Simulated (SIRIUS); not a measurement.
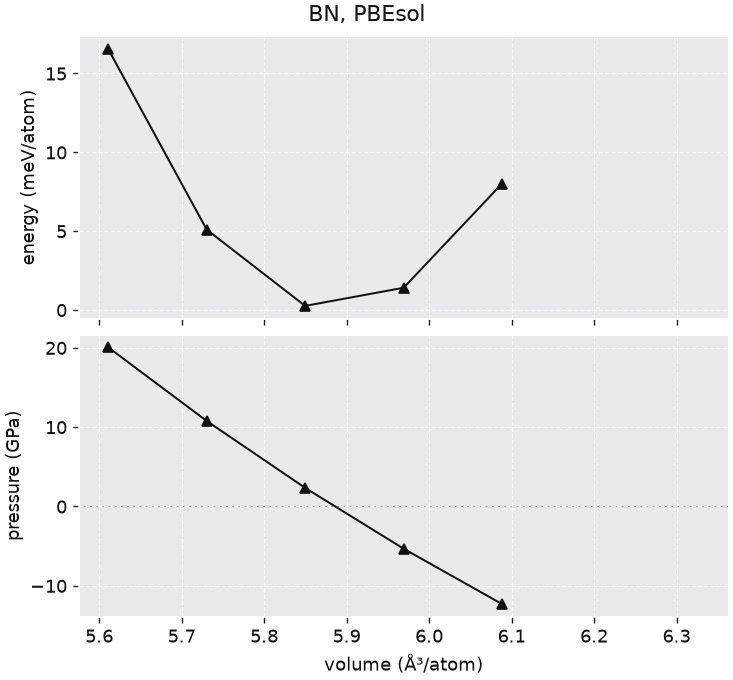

Plotted: energy and pressure against volume for BN, space group P6_3mc (No. 186).

Structure:
```
N B
1.0
     2.55394    0.00000    0.00000
    -1.27697    2.21178    0.00000
     0.00000    0.00000    4.22685
N B
2 2
Direct
  0.33333 0.66667 0.12528
  0.66667 0.33333 0.62528
  0.33333 0.66667 0.49972
  0.66667 0.33333 0.99972
```

Computed with SIRIUS 7.10.0: plane-wave DFT, no spin polarisation; energies at scaled volumes of the given cell, shape and fractions fixed, counted from the fit's minimum, third-order Birch-Murnaghan fit. Level: PBEsol.

- k mesh: 12×12×6
- occupations: Fermi–Dirac
- smearing width: 0.05 eV
- potentials: dojo sr pbesol 0.4.1 standard
- wave cutoff: 1152 eV
- density cutoff: 4606 eV

The points at volume 6.2079 Å³/atom and 6.3273 Å³/atom are left out of the plot. What values does the calculation give there?

| volume (Å³/atom) | energy (meV/atom) | pressure (GPa) |
| --- | --- | --- |
| 6.2079 | 19.59 | −18.66 |
| 6.3273 | 35.68 | −24.44 |

Note: the atomic fractions, and in a volume scan the shape, are frozen while scaling, which makes layered, chain and framework solids too stiff.

The PBEsol equation of state behind this (4 atoms in its input) needed 4.1 min of wall time on one thread of Arm Neoverse V2. The host was shared, so the time is rough.
